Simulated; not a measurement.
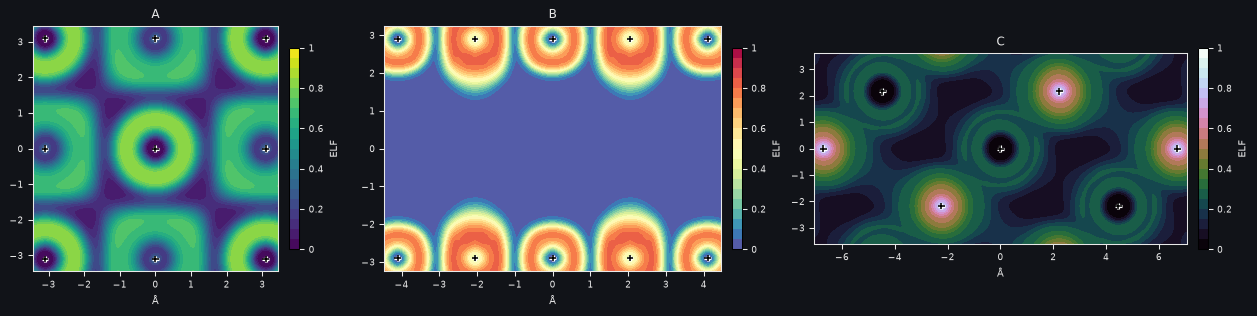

The ELF of 3 systems, each on a plane through atoms (crosses mark nuclei in the plane).

Theory: DFT PBE, scalar-relativistic, plane waves, PAW.

System 1: InHg, the (110) plane of the conventional cell. Space group R-3m; computed without spin polarisation.

System 2: LaAs, the (001) plane of the conventional cell. Space group Fm-3m.

System 3: ScF₃, the (101̄) plane of the conventional cell. Space group Pm-3m; changed on purpose from its base cell (volume × 1.03, shape and atoms relaxed); computed pressure about −2 GPa in this cell.

```yaml
crystal:
  lattice:
    - [2.90084, -1.67480, -2.36964]
    - [0.00000, 3.34960, -2.36964]
    - [2.90084, 1.67480, 2.36964]
  atoms:
    - { symbol: Sc, position: [0.00000, 0.00000, 0.00000] }
    - { symbol: F, position: [0.99997, 0.00003, 0.50000] }
    - { symbol: F, position: [0.50000, 0.99997, 0.99997] }
    - { symbol: F, position: [0.00003, 0.50000, 0.00003] }
```

### Which map belongs to which system?

Panel A is system 2, LaAs: the plane holds La and As. La–As (3.10 Å): the ELF is about 0.25 at the midpoint. Panel B is system 3, ScF₃: the plane holds Sc and F. Sc–F (2.05 Å): the ELF peaks at about 0.80 in the valence shell of F, 0.6 Å from its nucleus, and drops to about 0.10 between the two atoms (no shared electron pair shows on this line). Panel C is system 1, InHg: the plane holds In and Hg. In–Hg (3.12 Å): the ELF is about 0.25 at the midpoint: no localised pair shows between them.

Wall times: PBE fixed-volume relaxation (4 atoms), 7.1 s on 2 threads; PBE cell relaxation (2 runs, 2 atoms), 25 s to 2 min each on one thread. They ran on AMD EPYC 7R43 (Zen 3) or Arm Neoverse V1 (where recorded). Launch command of the longest: `dft run input.yaml --threads 1 --pin off --max-ram 2560MiB --backend cpu --events-out ev --progress --plain --runs-dir out`. This isn't a like-for-like benchmark. Some hosts were shared with other jobs. The program was a development build.
